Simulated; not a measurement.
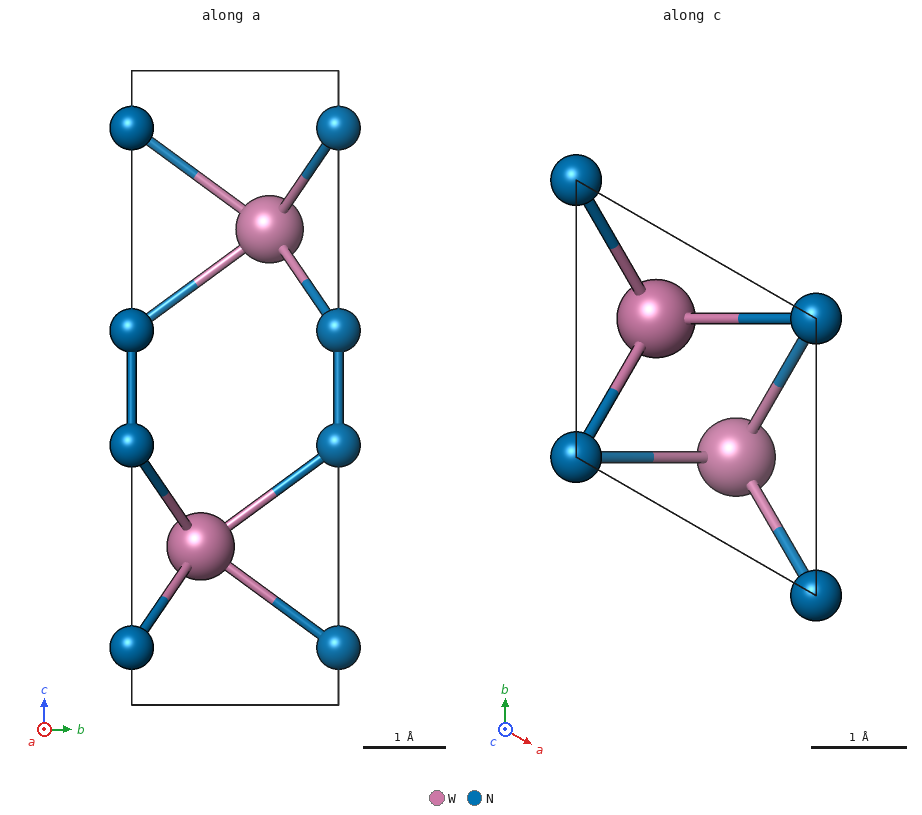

A ball-and-stick picture of a crystal structure, seen along the a axis and along the c axis. Atoms at the boundary of the conventional unit cell (the box) are drawn once for each face, edge or corner they touch.

WN$_{2}$, space group P6_3/mmc (No. 194), a = 2.92 Å, b = 2.92 Å, c = 7.75 Å, α = 90.00°, β = 90.00°, γ = 120.00°.

The numbers come from an electronic-structure code, DFT, HSE06, plane waves, PAW, using an energy cutoff of 420 eV, a 6×6×2 mesh of k-points, no spin polarisation.

**Is it conducting or gapped at this level?**

A semiconductor at this level, with a gap of 1.91 eV, indirect; the smallest direct gap is 2.19 eV.

**Would the cell expand or shrink if it could?**

The computed pressure is -5.7 GPa (stretched: it would shrink). The stress isn't hydrostatic: its largest component is 7.4 GPa in size.

The cell started as a structure listed in the Materials Project. Earlier steps of the study, as a rule a relaxation of our own, may have changed the cell and positions, so they can lie some per cent off the listed ones. An electronic-structure calculation with the program was run on it.

At this level of theory the run's own cell isn't at rest (stretched, at -6 GPa), so its distances can differ from those at equilibrium, the more so the softer the solid.

Cost: the HSE06 single point behind this (6 atoms in its input) needed 47 s of wall time on 4 threads of Arm Neoverse V1, with a peak memory of 1 GiB. Launch command: `dft run input.yaml --threads 4 --pin off --max-ram 5529MiB --backend cpu --events-out ev --progress --plain --runs-dir out`. The host was shared with other jobs. The program was a development build.
